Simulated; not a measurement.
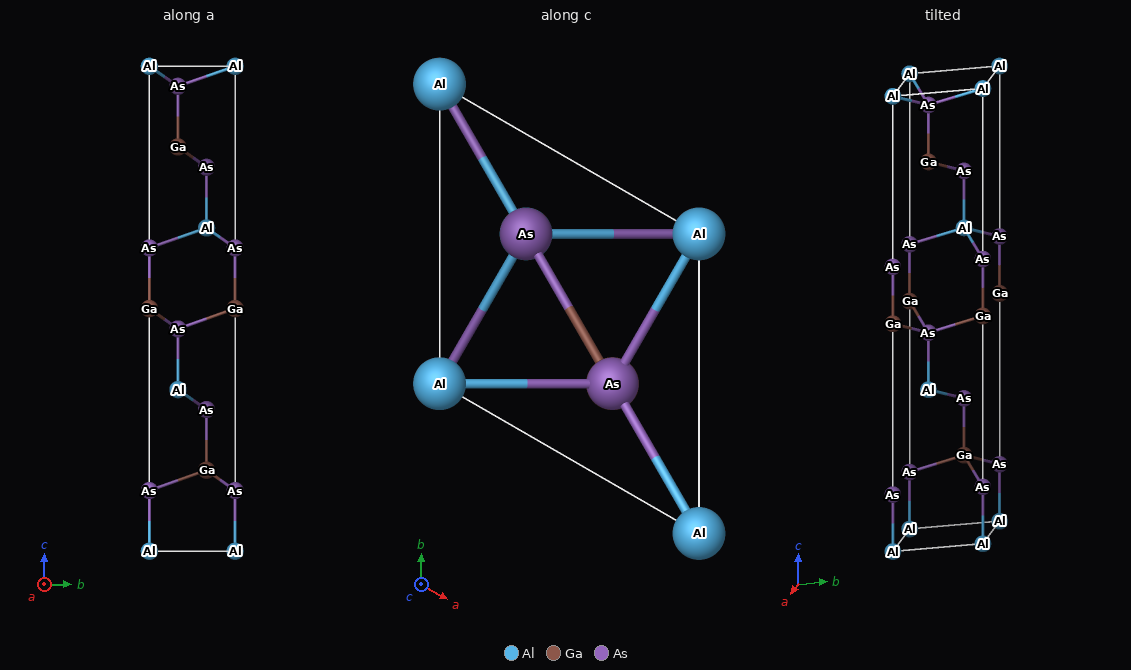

The figure gives a ball-and-stick picture of the atoms, viewed along the a axis, along the c axis and slightly off an axis. The parallelepiped is the conventional unit cell.

Cell dimensions are a = 4.012 Å, b = 4.012 Å, c = 19.651 Å, α = 90.00°, β = 90.00°, γ = 120.00°.

Question: Read off the composition.

Answer: AlGaAs₂. The cell holds 3 Al, 3 Ga, 6 As, counting shared atoms by their share.

Question: Identify the space group.

Answer: R3m (No. 160), with Al on 3a, Ga on 3a, As on 3a and As on 3a.

Question: Describe the environment of the Al atoms.

Answer: Four As in a tetrahedral arrangement at about 2.5 Å.

Question: What does the coordination shell of Ga look like?

Answer: Four As in a tetrahedral arrangement at about 2.5 Å.

Question: How far does the bonding extend?

Answer: The bonds build a three-dimensional framework.

Its origin is a structure listed in the Materials Project. The cell was then strained or its atoms displaced on purpose. The atoms were relaxed in a fixed cell with DFT r2SCAN, scalar-relativistic, plane waves, PAW.

Cost: the r2SCAN relaxation behind this (4 atoms in its input) took 12 min of wall time on one thread of Intel Xeon at 2.5 GHz (Skylake/Cascade Lake), with a peak memory of 0.73 GiB. Launch command: `dft run input.yaml --threads 1 --pin off --max-ram 2560MiB --backend cpu --events-out ev --progress --plain --runs-dir out`. The host was shared, and the program was a development build.
